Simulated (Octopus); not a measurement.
System: CsCl-type RbCl, space group Pm-3m, 2 atoms in the cell. The cell is scaled uniformly. Computed with Octopus: PBE, pseudodojo_pbe (PseudoDojo 0.5, PBE), no spin polarisation, no spin-orbit coupling, 7×7×7 k mesh.

At 30.49 Å³/atom the direct gap is 5.06 eV (Γ).

How does this gap move from 28.66 Å³/atom to 32.32 Å³/atom?

Γ falls by 0.53 eV. A straight line against ln V has a slope of −4.4 eV at Γ.

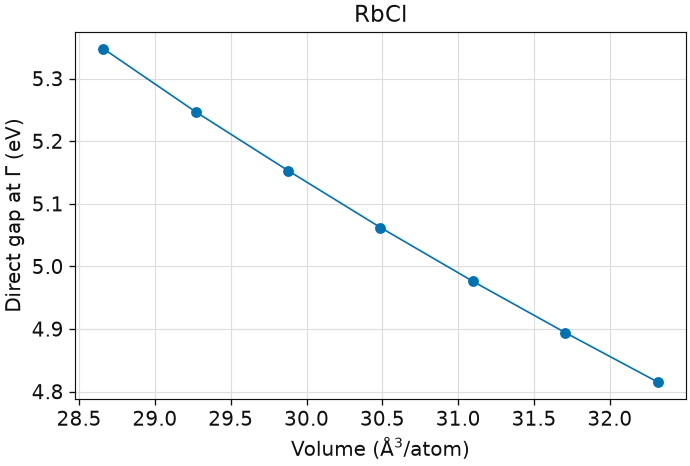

Direct gap at Γ.

| volume | Γ (eV) |
| --- | --- |
| 28.66 Å³/atom | 5.35 |
| 29.27 Å³/atom | 5.25 |
| 29.88 Å³/atom | 5.15 |
| 30.49 Å³/atom | 5.06 |
| 31.10 Å³/atom | 4.98 |
| 31.71 Å³/atom | 4.89 |
| 32.32 Å³/atom | 4.82 |

The smallest gap over all k points computed is 5.29, 5.18, 5.08, 4.99, 4.90, 4.82 and 4.74 eV in turn; it lies up to 0.08 eV under the lowest value plotted. LDA, GGA and most meta-GGA functionals understate gaps. The usual form of RbCl is rocksalt. A mesh with an odd division misses points of the zone boundary, where a smaller gap can lie.

Time and hardware: 7 timed runs behind this (PBE equation of state; inputs of 2 atoms) needed 80 to 88 s of wall time each (median 85 s), on one thread of Arm Neoverse V2. Launch command: `OMP_NUM_THREADS=1 octopus > out.log`. The hosts were shared with other jobs, which can slow a run.
